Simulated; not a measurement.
## HgPd: a changed input and its effect

System: HgPd (4 atoms in the cell).
Method of the first run: DFT, PBE, dispersion d3bjatm, plane waves, PAW, no spin polarisation.

The structure derives from an entry of the Crystallography Open Database. Text and figures count atoms from 1; the logs count them from 0 in places.

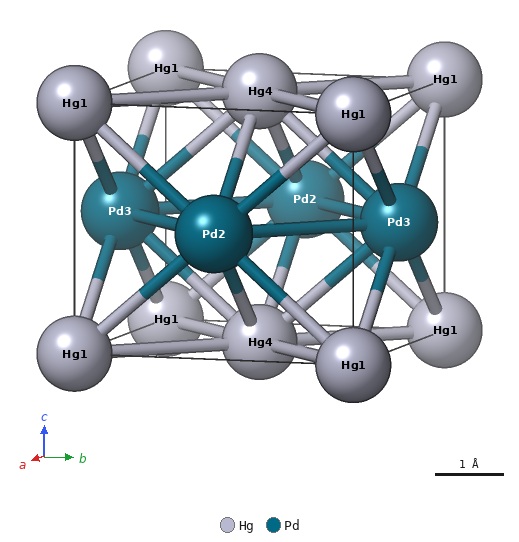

**Figure 1.** The structure (ball-and-stick view of the cell of the calculation, seen slightly off an axis; atoms are numbered from 1 in the order of the input). Near neighbours in the crystal (not all of them lie inside the picture): Hg has 4 Hg at 3.06 Å and 8 Pd at 2.86 Å; Pd has 8 Hg at 2.86 Å and 4 Pd at 3.06 Å.

**Input file, the first run**
```yaml
crystal:
  lattice:
    - [4.33328849, 0.0, 0.0]
    - [0.0, 4.33328849, 0.0]
    - [0.0, 0.0, 3.73360586]
  atoms:
    - { symbol: Hg, position: [0.0, 0.0, 0.0] }
    - { symbol: Pd, position: [0.0, 0.5, 0.5] }
    - { symbol: Pd, position: [0.5, 0.0, 0.5] }
    - { symbol: Hg, position: [0.5, 0.5, 0.0] }
  symmetry: { tolerance: 0.0003 }
kpoints:
  mp_grid: { grid: [4, 4, 5], shift: [0, 0, 0] }
magnetization:
  spin_polarized: false
scf:
  occupations: { method: gaussian, width: 0.0952 }
  initial_density: { chi_scale: 0.1 }
hamiltonian:
  pseudopotentials: { kind: paw }
  xc: pbe
  dispersion: d3bjatm
basis:
  ecutwfc: 420
output:
  forces: true
  stress: true
  eigenvalues: true
```

Command:
```bash
dft run input.yaml --threads 1 --pin off --max-ram 2560MiB --backend cpu --events-out ev --progress --plain --runs-dir out
```

Hardware: 1 thread of Intel Xeon @ 2.50GHz (Skylake/Cascade Lake), 144 GiB of memory available, shared host.

**Output, shortened to warnings, some set-up lines, iterations and results (the first run)**
```
Basis set: ecut = 420 eV, 1373 PW (Γ), exchange–correlation on 60×60×50 points (8 copies of the dense FFT grid, shifted against one another)
Symmetry: 32 space group operations
k-points: 18 of 80
Initial density: superposition of atomic densities (chi_scale 0.1, normalization cell, long waves kept (reshape's long-wave potential 0.00 eV rms))
[...]
SCF iter   1: F=—  HF=-41578.990169 eV  |F-HF|=—  |Δ(HF+E_count)|=         —  Δρ=1.45e-1  dr2=1.97e1  ethr=3.10e-3  ⟨swp⟩=5.7  Hψ=2812  notcnv=0  defer=7
SCF iter   2: F=—  HF=-41576.054144 eV  |F-HF|=—  |Δ(HF+E_count)|=    2.94e0  Δρ=5.86e-2  dr2=3.53e0  ethr=3.10e-3  ⟨swp⟩=2.4  Hψ=1514  notcnv=0  defer=46
SCF iter   3: F=—  HF=-41575.441422 eV  |F-HF|=—  |Δ(HF+E_count)|=   6.13e-1  Δρ=1.20e-2  dr2=1.25e-1  ethr=3.10e-3  ⟨swp⟩=2.0  Hψ=1179  notcnv=0  defer=48
SCF iter   4: F=—  HF=-41575.425802 eV  |F-HF|=—  |Δ(HF+E_count)|=   1.56e-2  Δρ=1.91e-3  dr2=2.49e-3  ethr=1.64e-4  ⟨swp⟩=1.8  Hψ=947  notcnv=0  defer=48
SCF iter   5: F=—  HF=-41575.426390 eV  |F-HF|=—  |Δ(HF+E_count)|=   5.89e-4  Δρ=4.72e-4  dr2=1.12e-4  ethr=3.28e-6  ⟨swp⟩=2.1  Hψ=1132  notcnv=0  defer=30
SCF iter   6: F=—  HF=-41575.426402 eV  |F-HF|=—  |Δ(HF+E_count)|=   1.11e-5  Δρ=1.13e-4  dr2=5.99e-6  ethr=1.47e-7  ⟨swp⟩=2.1  Hψ=1222  notcnv=0  defer=30
SCF iter   7: F=—  HF=-41575.426451 eV  |F-HF|=—  |Δ(HF+E_count)|=   4.95e-5  Δρ=2.63e-5  dr2=3.26e-7  ethr=7.88e-9  ⟨swp⟩=2.2  Hψ=1264  notcnv=0  defer=30
SCF iter   8: F=-41575.426451 eV  HF=-41575.426451 eV  |F-HF|=1.45e-9  |Δ(HF+E_count)|=   7.68e-8  Δρ=5.30e-6  dr2=1.46e-8  ethr=1.32e-10  ⟨swp⟩=9.9  Hψ=3172  notcnv=0
SCF 1 converged in 8 iterations: F = -41575.426451 eV  dr2 = 1.46e-8
SCF converged after 8 iterations
Free energy (F): -41575.426451 eV
Harris-Foulkes:  -41575.426451 eV  (|F-HF|=1.45e-9)
Internal energy: -41575.423642 eV  (E = F + TS)
E sigma→0 (E₀):  -41575.425047 eV
Entropy (-TS):   -0.002809 eV (-0.702 meV/atom)
Fermi energy:    18.653795 eV
--- Per-component energies (eV) ---
  E_band       = -935.005195
  E_kinetic    = 2238.073035
  E_local      = -8030.224618  (includes V_loc(G=0)·N_el)
  E_nonlocal   = 580.387760
  E_hartree    = 3383.874266
  E_xc         = -779.613042
  E_vxc        = -949.931232  (∫ρ·V_xc dr)
  E_paw        = -27389.697654  (= ΣΔE_a)
  E_vpaw       = -1541.064655  (= ΣTr[D̂ρ^β])
  E_aug_tail   = 0.002321  (compensation charges beyond the density's cutoff)
  E_ewald      = -11576.179996
  E_disp       = -2.045714  (pairwise vdW)
  E_smearing   = -0.002809  (= −TS)
  E_closure    = 0.000000  (closes the sum)
  Σ components = -41575.426451   (vs F -41575.426451, Δ=0.00e0)
--- Forces (eV/Å), atoms counted from 1 ---
  atom   1  Hg    -0.00000000    -0.00000000     0.00000000
  atom   2  Pd     0.00000000     0.00000000     0.00000000
  atom   3  Pd    -0.00000000     0.00000000     0.00000000
  atom   4  Hg     0.00000000    -0.00000000     0.00000000
  max |Σ_I F_I| component: 5.09e-29 eV/Å
--- Stress (GPa, compression-positive) ---
       -1.027577      -0.000000       0.000000
        0.000000      -1.027577       0.000000
        0.000000       0.000000      -0.482039
  P = ⅓ Tr σ = -0.8457 GPa (-8.457 kbar)
```

For the second run the input was changed thus:
```diff
-  initial_density: { chi_scale: 0.1 }
+  mixing: { preconditioner: local_kerker }
-  dispersion: d3bjatm
+  ecutrho_ratio: 9
```

What does this change do to the results?

The total energies belong to different models, so their difference says nothing on which is more stable or more accurate. The pressure goes from −0.85 to 3.40 GPa. The SCF takes 6 iterations against 8. The two runs start from different initial densities, which also moves the count.

**Output, shortened to warnings, some set-up lines, iterations and results (the second run)**
```
Basis set: ecut = 420 eV, 1373 PW (Γ), exchange–correlation on 90×90×80 points (8 copies of the dense FFT grid, shifted against one another)
Symmetry: 32 space group operations
k-points: 18 of 80
Initial density: superposition of atomic densities (neutral atoms: chi_scale 0, normalization atom), corrected by the library's trained network
[...]
SCF iter   1: F=—  HF=-41573.380000 eV  |F-HF|=—  |Δ(HF+E_count)|=         —  Δρ=4.04e-3  dr2=4.33e-3  ethr=1.77e-3  ⟨swp⟩=5.9  Hψ=2969  notcnv=0  defer=10
SCF iter   2: F=—  HF=-41573.380823 eV  |F-HF|=—  |Δ(HF+E_count)|=   8.23e-4  Δρ=2.06e-3  dr2=9.76e-4  ethr=5.70e-6  ⟨swp⟩=1.8  Hψ=1167  notcnv=0  defer=12
SCF iter   3: F=—  HF=-41573.380689 eV  |F-HF|=—  |Δ(HF+E_count)|=   1.34e-4  Δρ=2.78e-4  dr2=2.73e-5  ethr=1.28e-6  ⟨swp⟩=2.4  Hψ=1227  notcnv=0  defer=5
SCF iter   4: F=—  HF=-41573.380692 eV  |F-HF|=—  |Δ(HF+E_count)|=   3.49e-6  Δρ=8.29e-5  dr2=3.22e-6  ethr=3.59e-8  ⟨swp⟩=2.0  Hψ=1284  notcnv=0  defer=5
SCF iter   5: F=-41573.380692 eV  HF=-41573.380692 eV  |F-HF|=1.09e-8  |Δ(HF+E_count)|=   1.62e-7  Δρ=1.78e-5  dr2=8.30e-8  ethr=4.24e-9  ⟨swp⟩=2.0  Hψ=947  notcnv=0  defer=5
SCF iter   6: F=-41573.380692 eV  HF=-41573.380692 eV  |F-HF|=5.89e-10  |Δ(HF+E_count)|=   1.87e-8  Δρ=3.22e-6  dr2=3.84e-9  ethr=1.09e-10  ⟨swp⟩=5.6  Hψ=2925  notcnv=0
SCF 1 converged in 6 iterations: F = -41573.380692 eV  dr2 = 3.84e-9
SCF converged after 6 iterations
Free energy (F): -41573.380692 eV
Harris-Foulkes:  -41573.380692 eV  (|F-HF|=5.89e-10)
Internal energy: -41573.377883 eV  (E = F + TS)
E sigma→0 (E₀):  -41573.379288 eV
Entropy (-TS):   -0.002809 eV (-0.702 meV/atom)
Fermi energy:    18.653794 eV
--- Per-component energies (eV) ---
  E_band       = -935.006972
  E_kinetic    = 2238.073228
  E_local      = -8030.222784  (includes V_loc(G=0)·N_el)
  E_nonlocal   = 580.387750
  E_hartree    = 3383.874832
  E_xc         = -779.613074
  E_vxc        = -949.931271  (∫ρ·V_xc dr)
  E_paw        = -27389.697845  (= ΣΔE_a)
  E_vpaw       = -1541.065192  (= ΣTr[D̂ρ^β])
  E_aug_tail   = 0.000007  (compensation charges beyond the density's cutoff)
  E_ewald      = -11576.179996
  E_smearing   = -0.002809  (= −TS)
  E_closure    = -0.000000  (closes the sum)
  Σ components = -41573.380692   (vs F -41573.380692, Δ=0.00e0)
--- Forces (eV/Å), atoms counted from 1 ---
  atom   1  Hg     0.00000000     0.00000000    -0.00000000
  atom   2  Pd     0.00000000     0.00000000     0.00000000
  atom   3  Pd     0.00000000     0.00000000     0.00000000
  atom   4  Hg     0.00000000     0.00000000    -0.00000000
  max |Σ_I F_I| component: 1.96e-28 eV/Å
--- Stress (GPa, compression-positive) ---
        3.247991      -0.000000       0.000000
        0.000000       3.247991       0.000000
        0.000000       0.000000       3.710841
  P = ⅓ Tr σ = 3.4023 GPa (34.023 kbar)
```

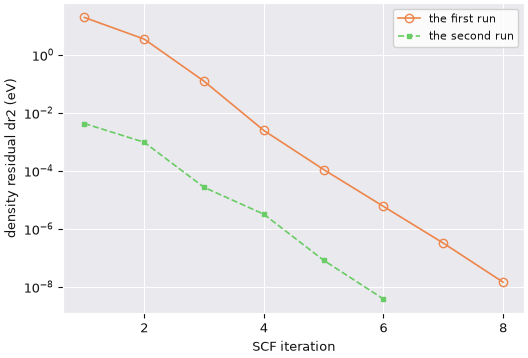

**Figure 2.** Convergence of the two runs: density residual dr2 against the SCF iteration. The first run takes 8 iterations in all, and the second run takes 6.

**The two runs side by side**

| quantity | the first run | the second run |
| --- | --- | --- |
| outcome | converged | converged |
| free energy per atom (eV) | −10393.8566 | −10393.3452 |
| energy per atom, smearing taken to zero (eV) | −10393.8563 | −10393.3448 |
| pressure (GPa) | −0.85 | 3.40 |
| largest force (eV/Å) | 0.000 | 0.000 |
| SCF iterations | 8 | 6 |
| irreducible k-points | 18 | 18 |
| plane waves at Γ | 1373 | 1373 |
| wall time (shared host) | 3.2 s | 3.1 s |

For both runs: Spin–orbit coupling is left out, which matters for Hg.
